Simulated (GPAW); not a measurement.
System: SrFeO₃, space group Pm-3m (No. 221).

Input of the run:
```
from ase import Atoms
from ase.eos import EquationOfState
from ase.io import Trajectory
from ase.units import GPa
from gpaw import GPAW, PW, setup_paths

setup_paths.insert(0, '.')

atoms = Atoms(['Sr', 'Fe', 'O', 'O', 'O'],
              cell=[[3.8288137933, 0.0, 0.0],
                    [0.0, 3.8288137933, 0.0],
                    [0.0, 0.0, 3.8288137933]],
              scaled_positions=[[0.0, 0.0, 0.0],
                                [0.5, 0.5, 0.5],
                                [0.5, 0.5, 0.0],
                                [0.5, 0.0, 0.5],
                                [0.0, 0.5, 0.5]],
              pbc=True)
atoms.set_initial_magnetic_moments([0.0, 3.0, 0.0, 0.0, 0.0])

traj = Trajectory('eos.traj', 'w')
volumes, energies = [], []
for x in [0.94, 0.96, 0.98, 1.0, 1.02, 1.04, 1.06]:
    a = atoms.copy()
    a.set_cell(atoms.cell * x**(1 / 3), scale_atoms=True)
    calc = GPAW(mode=PW(800),
                xc='PBEsol',
                kpts={'size': (6, 6, 6), 'gamma': True},
                occupations={'name': 'fermi-dirac', 'width': 0.05},
                nbands=33,
                convergence={'density': 1e-05, 'energy': 1e-05},
                maxiter=150,
                txt=f'eos-{x:.2f}.txt')
    a.calc = calc
    energies.append(a.get_potential_energy(force_consistent=True))
    volumes.append(a.get_volume())
    p = -a.get_stress()[:3].mean() / GPa
    calc.write(f'eos-{x:.2f}.gpw')
    traj.write(a)
    print(f'{x:.2f} {volumes[-1]:10.4f} A^3 {energies[-1]:14.6f} eV {p:9.3f} GPa', flush=True)

v0, e0, B = EquationOfState(volumes, energies, eos='birchmurnaghan').fit()
print(f'V0 = {v0:.4f} A^3, E0 = {e0:.6f} eV, B0 = {B / GPa:.2f} GPa')
```

Launched with:
```bash
gpaw-setup -f PBEsol Fe O Sr
OMP_NUM_THREADS=1 python run.py
```

Method: PAW DFT in plane waves, on a grid or in atomic orbitals, collinear spins; energies at scaled volumes of the given cell, shape and fractions fixed, counted from the fit's minimum, third-order Birch-Murnaghan fit (GPAW 26.7.0). Level: PBEsol, collinear spin.

k mesh 6×6×6; occupations Fermi–Dirac; smearing width 0.05 eV; potentials PAW data sets made by gpaw setup for the functional; wave cutoff 800 eV; program settings basis pw.

Describe the result: the energy against volume. The volume takes the values 10.55, 10.78, 11.00, 11.23, 11.45, 11.68, 11.90 Å³/atom.

A third-order Birch–Murnaghan fit gives V0 = 10.96 Å³/atom, B0 = 150 GPa and B′ = 4.4. The energy is 7.51 meV/atom at volume 10.55 Å³/atom and 32.70 meV/atom at 11.90 Å³/atom; the lowest computed point is at volume 11.00 Å³/atom (0.15 meV/atom), in a single well.

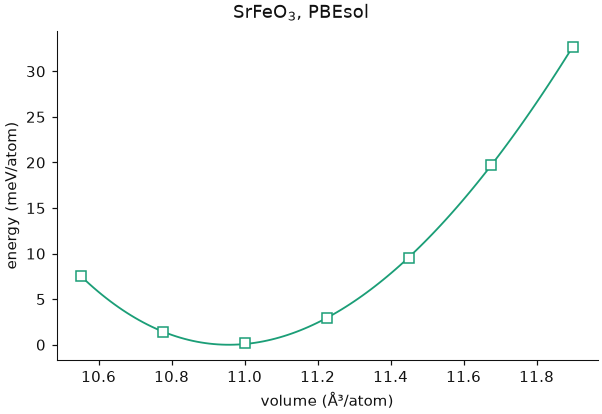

Run time: the PBEsol equation of state behind this (5 atoms in its input) needed 11 min (wall time) on one thread of Intel Xeon at 2.7 GHz. The host was shared with other jobs.
